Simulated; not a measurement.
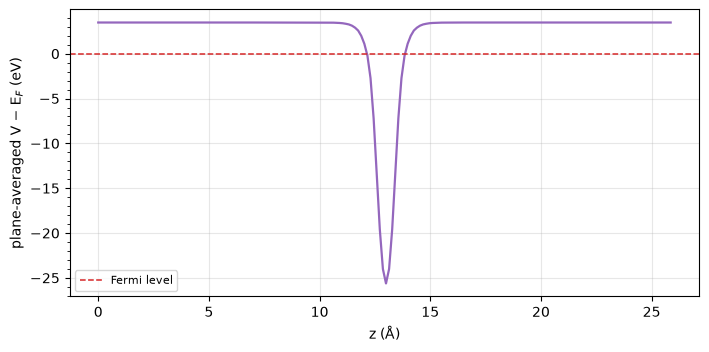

*BN (slab). Plane average of the electrostatic potential energy of an electron across the slab.*

Method: DFT PBE+D3(BJ), scalar-relativistic, plane waves, PAW.

Core electrons are frozen (PAW), and the valence fields are smoothed inside the atomic spheres.

Input file:

```
crystal:
  lattice:
    - [2.5061232302, 0.0, 0.0]
    - [-1.2530616151, 2.1703663823, 0.0]
    - [0.0, 0.0, 26.0]
  atoms:
    - { symbol: B, position: [0.0, 0.0, 0.5] }
    - { symbol: "N", position: [0.6666666667, 0.3333333333, 0.5] }
  periodic: [true, true, false]
basis:
  ecutwfc: 420
kpoints:
  mp_grid: { grid: [12, 12, 1] }
hamiltonian:
  xc: pbe
  dispersion: d3bj
scf:
  occupations: { method: gaussian, width: 0.02 }
output:
  forces: true
  stress: true
  eigenvalues: true
  write_density: true
  write_potential: true
  elf: true
  volumetric_format: npy
relax:
  adjacent_minimum: "off"
  f_tol: 0.005
  max_steps: 80
  cell: { stress_2d_tol: 0.02 }
```

Command:

```sh
dft run input.yaml --threads 1 --pin off --max-ram 3072MiB --backend cpu --events-out ev --progress --plain --runs-dir out
```

The fields are those of the relaxed geometry.

How far above the Fermi level of the calculation is the vacuum level?

Answer. 3.5 eV. The slab has a gap, so where the Fermi level lies in it, or at its edge, is a convention, and this isn't a work function in the metallic sense.

How thick is the slab, and how wide the vacuum?

Answer. The outermost nuclei are 0.0 Å apart, in 1 atomic plane; the rest of the cell's height, 26.0 Å, is vacuum.

Timing: a run of the PBE+D3(BJ) cell relaxation behind this (2 atoms in its input) took 12 s on one thread (processor not recorded). The program was a development build.
